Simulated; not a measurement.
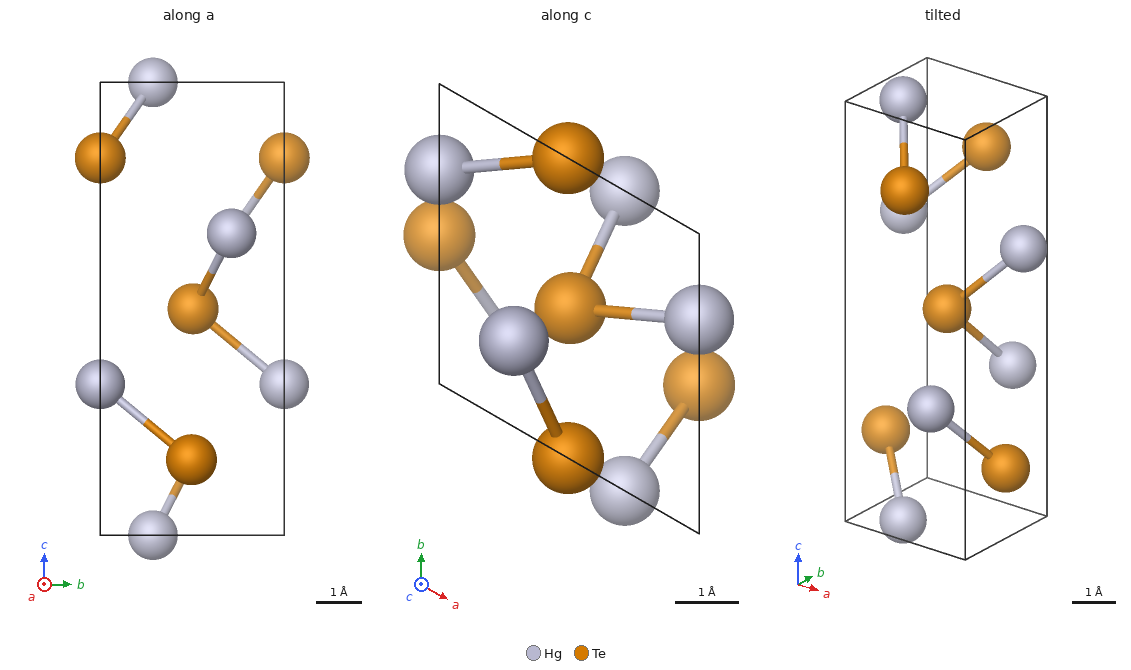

Ball-and-stick model, viewed along the a axis, along the c axis and slightly off an axis. Lines trace the edges of the conventional unit cell.

Unit-cell dimensions: a = 4.82 Å, b = 4.82 Å, c = 10.28 Å, α = 90.00°, β = 90.00°, γ = 120.00°.

**Formula?**

HgTe. The cell holds 3 Hg, 3 Te, counting shared atoms by their share.

**Which space group does it belong to?**

P3_121 (No. 152), with Hg on 3a and Te on 3b.

**What does the coordination shell of Te look like?**

Two Hg in a bent arrangement at about 2.7 Å.

**What is the topology of the bonding, in broad terms?**

The bonds build HgTe chains along [001].

Its origin is a structure listed in the Materials Project. A relaxation with DFT r2SCAN, scalar-relativistic, plane waves, PAW gave the geometry drawn.

Time and hardware: the r2SCAN cell relaxation behind this (6 atoms in its input) needed 63 s on one thread of virtual AMD Turin (Zen 5), with a peak memory of 0.86 GiB. The host was shared, so the time is rough. The program was a development build.
